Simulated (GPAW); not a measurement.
Input

```
from ase import Atoms
from ase.dft.bandgap import bandgap
from ase.io import write
from ase.units import Bohr, GPa
from gpaw import GPAW, PW, setup_paths
from gpaw.elf import elf_from_dft_calculation

setup_paths.insert(0, '.')

atoms = Atoms(['Te', 'Te', 'Te', 'Te', 'Sc', 'Sc', 'Sc', 'Sc'],
              cell=[[4.0969, 0.0, 0.0],
                    [-2.04845, 3.5480194768, 0.0],
                    [0.0, 0.0, 13.602]],
              scaled_positions=[[0.0, 0.0, 0.5],
                                [0.0, 0.0, 0.0],
                                [0.6666666667, 0.3333333333, 0.75],
                                [0.3333333333, 0.6666666667, 0.25],
                                [0.6666666667, 0.3333333333, 0.3817],
                                [0.3333333333, 0.6666666667, 0.8817],
                                [0.6666666667, 0.3333333333, 0.1183],
                                [0.3333333333, 0.6666666667, 0.6183]],
              pbc=True)

calc = GPAW(mode=PW(510),
            xc='LDA',
            kpts={'size': (5, 5, 2), 'gamma': True},
            occupations={'name': 'fermi-dirac', 'width': 0.01},
            nbands=61,
            convergence={'density': 1e-05, 'energy': 1e-05},
            maxiter=150,
            txt='gpaw.txt')
atoms.calc = calc
energy = atoms.get_potential_energy()
forces = atoms.get_forces()
stress = atoms.get_stress()
calc.write('gs.gpw')
write('result.traj', atoms)
print(f'Energy: {energy:.6f} eV')
print('Forces (eV/A):')
print(forces.round(4))
print('Stress (GPa):', (stress / GPa).round(3))
print('Fermi level:', round(calc.get_fermi_level(), 4), 'eV')
print(f'Gap: {bandgap(calc)[0]:.4f} eV, direct: {bandgap(calc, direct=True)[0]:.4f} eV')

# fields on the real-space grid
write('density.cube', atoms, data=calc.get_pseudo_density() * Bohr**3)
write('potential.cube', atoms, data=calc.get_electrostatic_potential())
write('elf.cube', atoms, data=elf_from_dft_calculation(calc).data)
```

Run with:

```sh
gpaw-setup -f LDA Sc Te
OMP_NUM_THREADS=1 python run.py
```

Below, planes, directions and counts refer to the conventional cell (a = 4.10 Å, b = 4.10 Å, c = 13.60 Å, α = 90.00°, β = 90.00°, γ = 120.00°).

Space group P6₃/mmc; computed pressure about −3 GPa in this cell.

Computed with GPAW Kohn-Sham DFT of a periodic cell, LDA, PAW data sets made by gpaw-setup for the functional (GPAW 26.7.0).

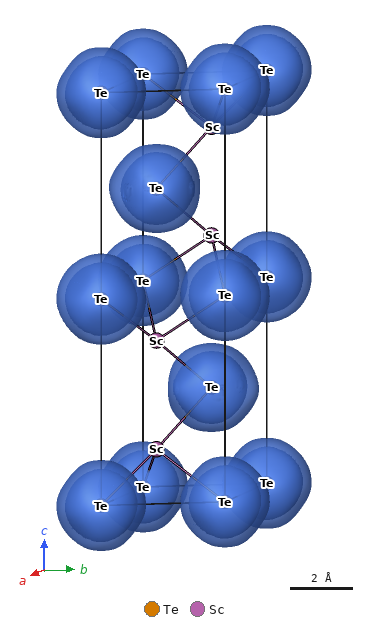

ScTe. Isosurface of the electron localisation function at 0.6 (blue), seen slightly off an axis. Core shells and regions of very low density are left out. Sticks mark near contacts.

In a PAW calculation such maps are meaningful between the atoms, not at the nuclei.

Identify the bonds, lone pairs and shells in this picture.

Answer. At this value the surface marks out four regions wrapped around Te (the valence shell of each), counted in one cell of 8 atoms. Any copies at cell faces, edges or corners count once.

Values along the shortest contacts:
Sc–Te (2.86 Å): the ELF peaks at about 0.65 in the valence shell of Te, 1.3 Å from its nucleus, and is about 0.50 at the midpoint. Sc–Te (2.97 Å): the ELF peaks at about 0.70 in the valence shell of Te, 1.3 Å from its nucleus, and is about 0.50 at the midpoint.

Run time: the GPAW run behind this (8 atoms in its input) took 1.7 min (wall time) on one thread of Intel Xeon Platinum 8259CL (Skylake/Cascade Lake). The host was shared, so the time is rough.
